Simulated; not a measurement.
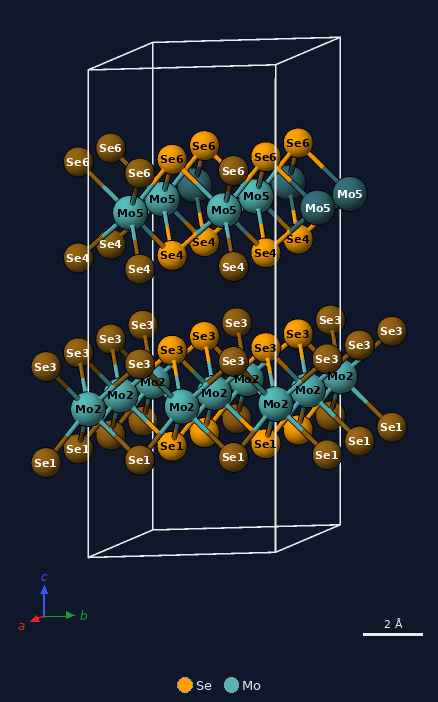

The structure as given in the input (ball-and-stick view of the 2 × 2 repeat of the cell, with the vacuum cut short, seen slightly off an axis; neighbours outside the cell are drawn fainter; atoms are numbered from 1 in the order of the input). An atom can appear more than once, as a periodic image.

## Mending a single-point calculation on MoSe2

System: MoSe2 (slab, 6 atoms in the cell).
Method of run A: DFT, PBE, dispersion d3bj, plane waves, PAW, PAW set soft_1.

The structure derives from an entry of the Crystallography Open Database. Text and figures count atoms from 1; the logs count them from 0 in places.

**The input, run A**
```yaml
crystal:
  lattice:
    - [3.2820569374, 0.0, 0.0]
    - [-1.6410284687, 2.8423446844, 0.0]
    - [0.0, 0.0, 24.2000048292]
  atoms:
    - { symbol: Se, position: [0.3333333333, 0.6666666667, 0.1859503761] }
    - { symbol: Mo, position: [0.0, 0.0, 0.2551640313] }
    - { symbol: Se, position: [0.3333333333, 0.6666666667, 0.3243802003] }
    - { symbol: Se, position: [0.3333333333, 0.6666666667, 0.4611570325] }
    - { symbol: Mo, position: [0.6666666667, 1.3333333333, 0.5303706877] }
    - { symbol: Se, position: [0.3333333333, 0.6666666667, 0.5995868568] }
basis:
  ecutwfc: 420
kpoints:
  mp_grid: { grid: [9, 9, 1] }
hamiltonian:
  xc: pbe
  pseudopotentials: { kind: paw, paw: { folder: soft_1 } }
  dispersion: d3bj
scf:
  occupations: { method: gaussian, width: 0.05 }
  convergence: { dr2_threshold: 0.0 }
  max_iter: 75
output:
  forces: true
  eigenvalues: true
efield:
  axis: 3
  dipole_correction: true
  ramp_width: 0.04
```

Launched with:
```bash
dft run input.yaml --threads 2 --pin off --max-ram 6144MiB --backend cpu --events-out ev --progress --plain --runs-dir out
```

Hardware: 2 threads of Arm Neoverse V2, 24 GiB of memory available, shared host.

**Output (run A)**
```
Error: invalid value for `scf.convergence.dr2_threshold`: must be finite and > 0; got 0 eV
```

What should be changed in this input?

This input holds a deliberate fault: a threshold that can't be met (`scf.convergence.dr2_threshold`). The program refused the input: “invalid value for `scf.convergence.dr2_threshold`: must be finite and > 0; got 0 eV”

A run of the same system that converges differs from this input as follows (lines with − go, lines with + come):
```diff
-  convergence: { dr2_threshold: 0.0 }
-  max_iter: 75
```

**Output, shortened to warnings, some set-up lines, iterations and results (run B)**
```
Basis set: ecut = 420 eV, 4497 PW (Γ), exchange–correlation on 48×48×324 points (8 copies of the dense FFT grid, shifted against one another)
Symmetry: 6 space group operations
k-points: 12 of 81 (time reversal used)
Initial density: superposition of atomic densities (neutral atoms: chi_scale 0, normalization atom)
[...]
SCF iter   1: F=—  HF=-31796.780544 eV  |F-HF|=—  |Δ(HF+E_count)|=         —  Δρ=5.08e-2  dr2=8.56e0  ethr=3.10e-3  p=0.000 e·Å  D=1.16e-5 V/Å  ΔV_dip=-0.00 eV  …
SCF iter   2: F=—  HF=-31795.479729 eV  |F-HF|=—  |Δ(HF+E_count)|=    1.30e0  Δρ=2.44e-2  dr2=4.90e0  ethr=3.10e-3  p=-0.000 e·Å  D=-2.41e-5 V/Å  ΔV_dip=0.00 eV  …
SCF iter   3: F=—  HF=-31794.925973 eV  |F-HF|=—  |Δ(HF+E_count)|=   5.54e-1  Δρ=1.36e-2  dr2=4.57e-1  ethr=3.10e-3  p=0.000 e·Å  D=5.61e-5 V/Å  ΔV_dip=-0.00 eV  …
SCF iter   4: F=—  HF=-31794.813655 eV  |F-HF|=—  |Δ(HF+E_count)|=   1.12e-1  Δρ=2.89e-3  dr2=3.42e-2  ethr=4.97e-4  p=-0.000 e·Å  D=-4.55e-5 V/Å  ΔV_dip=0.00 eV  …
SCF iter   5: F=—  HF=-31794.812789 eV  |F-HF|=—  |Δ(HF+E_count)|=   8.67e-4  Δρ=1.12e-3  dr2=1.19e-2  ethr=3.71e-5  p=0.000 e·Å  D=3.31e-4 V/Å  ΔV_dip=-0.01 eV  …
SCF iter   6: F=—  HF=-31794.811880 eV  |F-HF|=—  |Δ(HF+E_count)|=   9.08e-4  Δρ=6.97e-4  dr2=3.00e-3  ethr=1.29e-5  p=-0.000 e·Å  D=-1.38e-4 V/Å  ΔV_dip=0.00 eV  …
SCF iter   7: F=—  HF=-31794.811785 eV  |F-HF|=—  |Δ(HF+E_count)|=   9.51e-5  Δρ=2.19e-4  dr2=2.07e-4  ethr=3.26e-6  p=0.000 e·Å  D=7.96e-5 V/Å  ΔV_dip=-0.00 eV  …
SCF iter   8: F=—  HF=-31794.811856 eV  |F-HF|=—  |Δ(HF+E_count)|=   7.05e-5  Δρ=1.84e-4  dr2=1.29e-4  ethr=2.25e-7  p=-0.000 e·Å  D=-4.18e-5 V/Å  ΔV_dip=0.00 eV  …
SCF iter   9: F=—  HF=-31794.811855 eV  |F-HF|=—  |Δ(HF+E_count)|=   8.01e-7  Δρ=2.83e-5  dr2=7.27e-6  ethr=1.41e-7  p=0.000 e·Å  D=1.75e-4 V/Å  ΔV_dip=-0.00 eV  …
SCF iter  10: F=—  HF=-31794.811861 eV  |F-HF|=—  |Δ(HF+E_count)|=   5.69e-6  Δρ=1.87e-5  dr2=2.82e-6  ethr=7.91e-9  p=-0.000 e·Å  D=-8.91e-5 V/Å  ΔV_dip=0.00 eV  …
SCF iter  11: F=—  HF=-31794.811861 eV  |F-HF|=—  |Δ(HF+E_count)|=   3.38e-7  Δρ=1.02e-5  dr2=8.53e-7  ethr=3.07e-9  p=-0.000 e·Å  D=-2.27e-5 V/Å  ΔV_dip=0.00 eV  …
SCF iter  12: F=-31794.811861 eV  HF=-31794.811861 eV  |F-HF|=2.97e-8  |Δ(HF+E_count)|=   5.89e-8  Δρ=3.56e-6  dr2=4.57e-8  ethr=1.09e-10  p=0.000 e·Å  D=2.65e-6 V/Å  …
SCF 1 converged in 12 iterations: F = -31794.811861 eV  dr2 = 4.57e-8
SCF converged after 12 iterations
Free energy (F): -31794.811861 eV
Harris-Foulkes:  -31794.811861 eV  (|F-HF|=2.97e-8)
Internal energy: -31794.811861 eV  (E = F + TS)
E sigma→0 (E₀):  -31794.811861 eV
Fermi energy:    4.640620 eV
Dipole field:    D = 0.000124 V/Å  (p = 0.000155 e·Å, saw-weighted, corrected)
Work function:   Φ+ = 4.4888 eV   Φ− = 4.4918 eV
Levels:          The Fermi level and band energies are counted from a zero that moves with the ramp; work functions are not
--- Per-component energies (eV) ---
  E_band       = -2382.640345
  E_kinetic    = 1289.623353
  E_local      = -89099.072881  (includes V_loc(G=0)·N_el)
  E_nonlocal   = -1119.835436
  E_hartree    = 44210.602558
  E_xc         = -694.670762
  E_vxc        = -803.412598  (∫ρ·V_xc dr)
  E_paw        = -14943.673598  (= ΣΔE_a)
  E_vpaw       = -1071.153764  (= ΣTr[D̂ρ^β])
  E_aug_tail   = -0.001429  (compensation charges beyond the density's cutoff)
  E_efield     = 0.000000  (sawtooth field / dipole correction)
  E_vefield    = 0.000000  (∫n·V_field dr)
  E_ewald      = 28564.618886
  E_disp       = -2.402551  (pairwise vdW)
  E_smearing   = -0.000000  (= −TS)
  E_closure    = 0.000000  (closes the sum)
  Σ components = -31794.811861   (vs F -31794.811861, Δ=0.00e0)
--- Forces (eV/Å), atoms counted from 1 ---
  atom   1  Se     0.00000000    -0.00000000     0.01242207
  atom   2  Mo    -0.00000000     0.00000000    -0.02622347
  atom   3  Se    -0.00000000    -0.00000000    -0.22140959
  atom   4  Se     0.00000000     0.00000000     0.22061128
  atom   5  Mo    -0.00000000    -0.00000000     0.02775417
  atom   6  Se    -0.00000000     0.00000000    -0.01320488
  max |Σ_I F_I| component: 5.04e-5 eV/Å
```

**The two runs side by side**

| quantity | run A | run B |
| --- | --- | --- |
| outcome | refused | converged |
| free energy per atom (eV) | – | −5299.1353 |
| gap on the mesh (eV) | – | 1.29 |
| work function (eV) | – | 4.49 |
| largest force (eV/Å) | – | 0.221 |
| SCF iterations | – | 12 |
| irreducible k-points | – | 12 |
| plane waves at Γ | – | 4497 |
